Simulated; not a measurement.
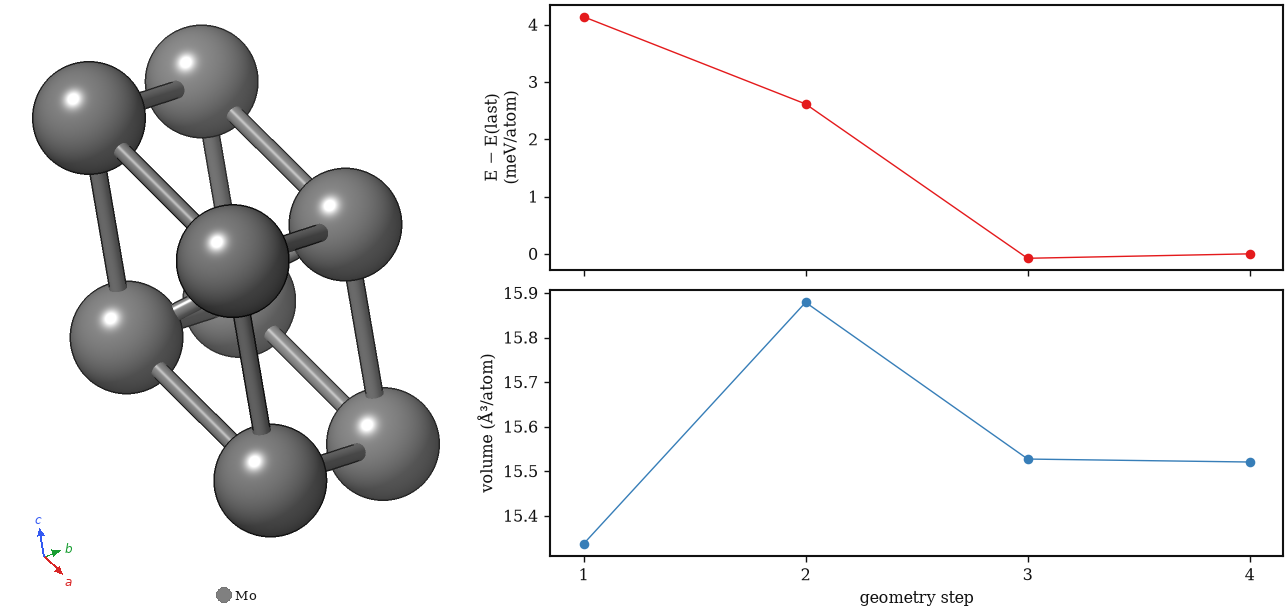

Beside the plot: the structure at the start.

History of a geometry optimisation. Mo (Im-3m, 1 atom in the cell); the program, DFT r2SCAN, scalar-relativistic, plane waves, PAW; cutoff 500 eV, 18×18×18 k-mesh, Gaussian smearing of 0.1 eV. Atoms and cell relax. A closing SCF on a freshly chosen basis isn't drawn.

The optimisation met its thresholds at geometry 4, counting the start as the first. The energy fell by about 4.1 meV/atom from the first step to the last. Step 2 went uphill and was rejected by the line search. The target is 2 GPa, so the enthalpy and not the energy is minimised. All forces vanish by symmetry, so only the cell moves. The volume grows from 15.34 to 15.52 Å³ per atom (+1.2 %), overshooting to 15.88 at step 2.

Run time: the run behind this needed 41 s of wall time on one thread (processor not recorded). The program was a development build.
